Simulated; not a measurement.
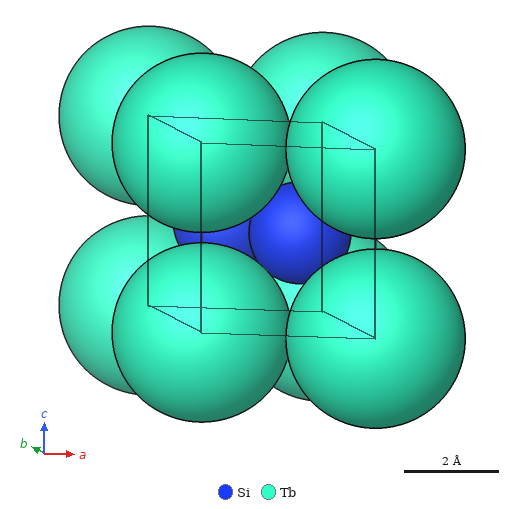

An orthographic space-filling view of the structure, slightly off an axis. The parallelepiped is the conventional unit cell.

The cell measures a = 3.82 Å, b = 3.82 Å, c = 4.12 Å, α = 90.00°, β = 90.00°, γ = 120.00°.

The composition is TbSi2.

Q: What space-group symmetry does the structure have?

A: P6/mmm (No. 191), with Si on 2d and Tb on 1a.

Q: Give the prototype.

A: AlB₂ type.

The picture shows a structure as deposited in the Crystallography Open Database, scaled to 98.3 % of the listed volume; the geometry isn't optimised. An electronic-structure calculation with the program was run on it.

At this level of theory the cell isn't at rest (compressed, at 14 GPa), so its distances can differ from those at equilibrium, the more so the softer the solid.

Time and hardware: the run behind this (6 atoms in its input) needed 2.3 min (wall time) on one thread (processor not recorded). The program was a development build.
